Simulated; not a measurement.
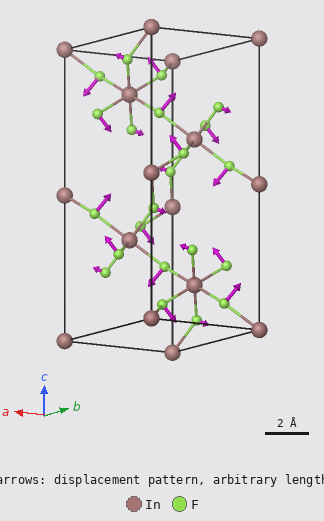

The lowest optical mode of a crystal of InF3, space group R-3c (No. 167), at the zone centre. The purple arrows give the relative displacements of the atoms. Style: ball-and-stick. Shown: the conventional cell (3 times the calculation's cell), from a free direction. Lengths and directions refer to the drawn axes.

Computed with an electronic-structure code, DFT PBEsol, scalar-relativistic, plane waves, PAW.

The input:
```yaml
crystal:
  lattice:
    - [2.703612724, 1.560931534, 4.825331528]
    - [-2.703612724, 1.560931534, 4.825331528]
    - [0.0, -3.121863068, 4.825331528]
  atoms:
    - { symbol: In, position: [0.0, 0.0, 0.0] }
    - { symbol: In, position: [0.5, 0.5, 0.5] }
    - { symbol: F, position: [0.8720138842, 0.6279861158, 0.25] }
    - { symbol: F, position: [0.25, 0.8720138842, 0.6279861158] }
    - { symbol: F, position: [0.6279861158, 0.25, 0.8720138842] }
    - { symbol: F, position: [0.1279861158, 0.3720138842, 0.75] }
    - { symbol: F, position: [0.75, 0.1279861158, 0.3720138842] }
    - { symbol: F, position: [0.3720138842, 0.75, 0.1279861158] }
basis:
  ecutwfc: 420
kpoints:
  mp_grid: { grid: [6, 6, 6] }
hamiltonian:
  xc: pbesol
scf:
  occupations: { method: fixed }
output:
  eigenvalues: true
phonons:
  method: dfpt
  dielectric: true
  rigid_motions: translations
  eigenvectors: true
```

Run as
```bash
dft run input.yaml --threads 2 --pin off --max-ram 7168MiB --backend cpu --events-out ev --progress --plain --runs-dir out
```

Frequencies are those without the non-analytic (LO–TO) term.

**Is the structure stable against all modes at this point?**

Yes: this softest mode has a real frequency, and so have all others here. That speaks for this wave vector alone: the rest of the zone isn't judged here. This is the E_g mode (doubly degenerate; one member of the set is drawn) at 103 cm⁻¹, the lowest optical level, Raman-active by symmetry. The In atoms stay at rest; atoms of one kind move against one another, with no net shift of their sublattice; it mainly bends the F–In bonds.

The PBEsol phonon run behind this needed 4.9 min of wall time on 2 threads of Arm Neoverse V2, with a peak memory of 2.4 GiB. The host was shared, and the program was a development build.
